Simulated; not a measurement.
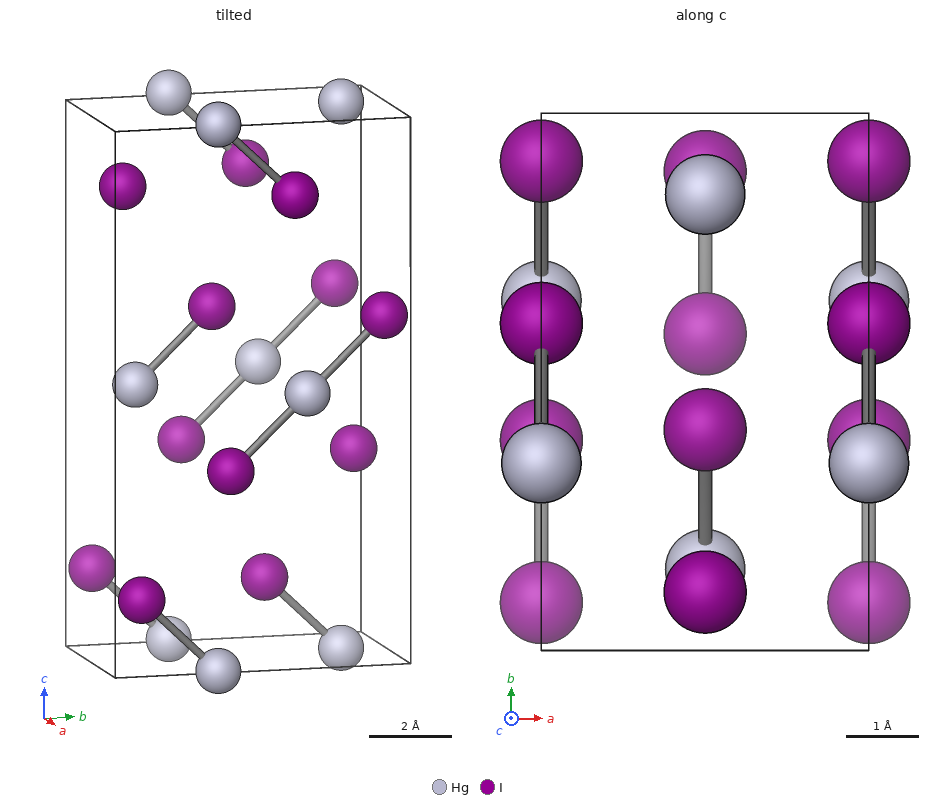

A ball-and-stick rendering, viewed slightly off an axis and along the c axis. One conventional unit cell is framed, with atoms on its boundary repeated. Cell: a = 4.56 Å, b = 7.49 Å, c = 13.57 Å, α = 90.00°, β = 90.00°, γ = 90.00°.

The cell started as a structure as deposited in the Crystallography Open Database. Earlier steps of the study may have refined or changed the cell and positions. It was run through an electronic-structure code as a DFT input.

State composition, symmetry and coordination.

Formula: HgI2. It belongs to space group Cmc2_1 (No. 36) and has a base-centred orthorhombic lattice. In the cell are 4 Hg, 8 I, which makes 4 formula units. Hg is coordinated by two I in a linear arrangement at about 2.7 Å. Each I atom has one Hg at about 2.7 Å around it. The bonds build separate HgI2 groups.

Run with DFT PBE+D3(BJ), scalar-relativistic, plane waves, PAW and these settings: 420 eV cutoff, k-points about 0.23 Å⁻¹ apart, Gaussian smearing of 0.02 eV, no spin polarisation.

What is the electronic character?

A semiconductor at this level, with a gap of 1.70 eV, indirect.

What charge does Bader's analysis assign to each element?

Hg +0.39 e; I -0.20 e.

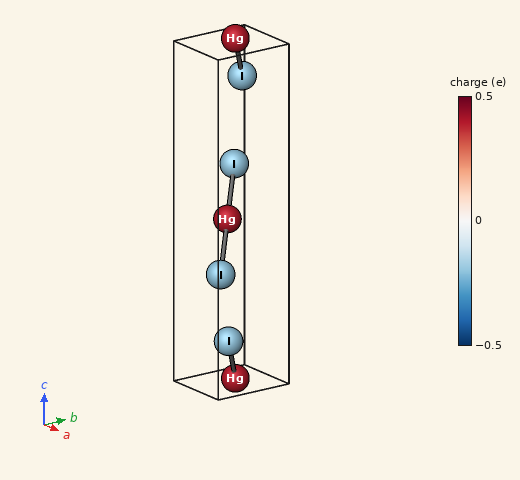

The atoms coloured by those charges. The run's cell of 6 atoms is drawn, so axes and origin can differ from the first picture.

Is the structure in equilibrium?

Yes. All forces vanish to within 0.01 eV/Å. The pressure is 0.0 GPa, close to zero.

Time and hardware: the PBE+D3(BJ) single point behind this (6 atoms in its input) needed 6.9 min (wall time) on one thread of Arm Neoverse V1. Command: `dft run input.yaml --threads 1 --pin off --max-ram 2560MiB --backend cpu --events-out ev --progress --plain --runs-dir out`. The host was shared with other jobs. The program was a development build.
